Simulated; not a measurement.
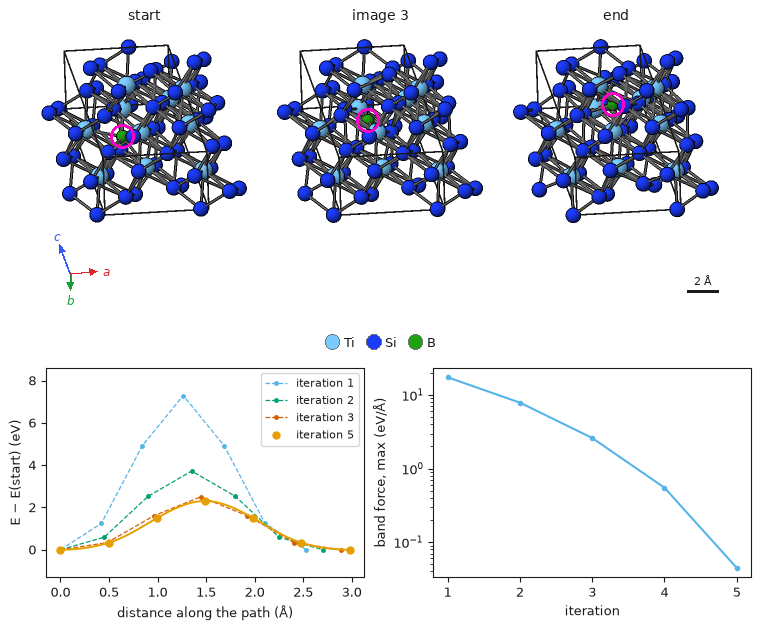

A search for the minimum-energy path of a defect cell of composition Ti8Si16B (25 atoms in the cell) by the nudged elastic band. Images are numbered from 0 (start) to 6 (end). The plot follows the band through its iterations. A ball-and-stick model of the simulation cell (origin moved), seen from a free direction. The moving atom is ringed, with any periodic copies. Bonds to atoms that aren't drawn are left out.

Method: DFT PBE, scalar-relativistic, plane waves, PAW. Settings: plane-wave cutoff 420 eV; k-point mesh 4 × 4 × 4; Gaussian smearing 0.1 eV; 5 movable images; climbing image.

### How did the profile develop, and is the result final?

The run is converged, with reservations. The band converged in 5 iterations. The largest component of the band force went from 17 to 0.045 eV/Å. The climbing image converged on the top of the path. Its curvatures weren't checked. The first iteration put the highest image at 7.29 eV. The two ends have the same energy, and the highest point, image 3, lies 2.30 eV above the start.

Limits of the set-up: the periodic images lie only 7.7 Å apart, so the values are limited by the cell's size.

Cost: 35 min on 4 threads of Intel(R) Xeon(R) Processor @ 2.50GHz (Skylake/Cascade Lake), on a shared host, peak memory 4.9 GiB.
